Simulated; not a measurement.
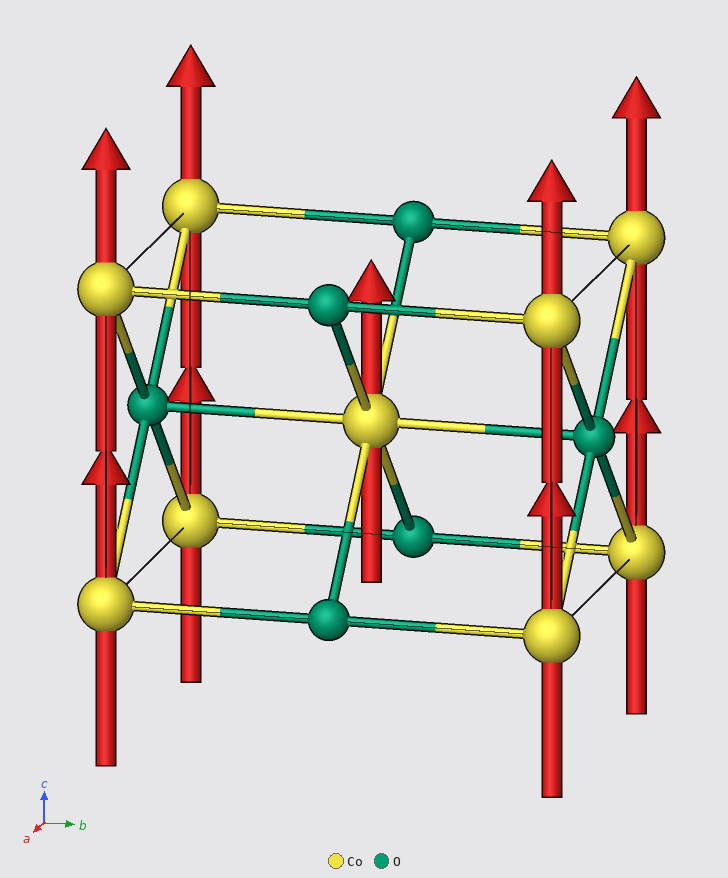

A ball-and-stick rendering, viewed slightly off an axis. Atoms at the boundary of the simulation cell (the box) are drawn once for each face, edge or corner they touch. Arrows are the site magnetic moments above 0.25 μB (those induced on non-metal atoms are left out); longer means larger, and red and blue are up and down (without spin-orbit coupling the axis itself is arbitrary).

This is the state reached for CoO. Results below were computed with DFT PBEsol, scalar-relativistic, plane waves, PAW; the settings were an energy cutoff of 420 eV, a 21×12×24 grid in reciprocal space, Gaussian smearing of 0.1 eV, collinear spins.

Q: Describe the spin arrangement.

A: Ferromagnetic (within this cell). Site moments: 2 Co +2.3 μB. The net spin moment of the whole cell is 5.5 μB, including what lies between the atoms and on sites without an arrow.

It derives from a structure based on an entry of the Crystallography Open Database. Earlier steps of the study may have refined or changed the cell and positions. An electronic-structure calculation with the program was run on it.

The PBEsol single point behind this (4 atoms in its input) took 4.4 min of wall time on 2 threads of Intel Xeon at 2.5 GHz (Skylake/Cascade Lake), with a peak memory of 1.7 GiB. Launch command: `dft run input.yaml --threads 2 --pin off --max-ram 5120MiB --backend cpu --events-out ev --progress --plain --runs-dir out`. The host was shared, and the program was a development build.
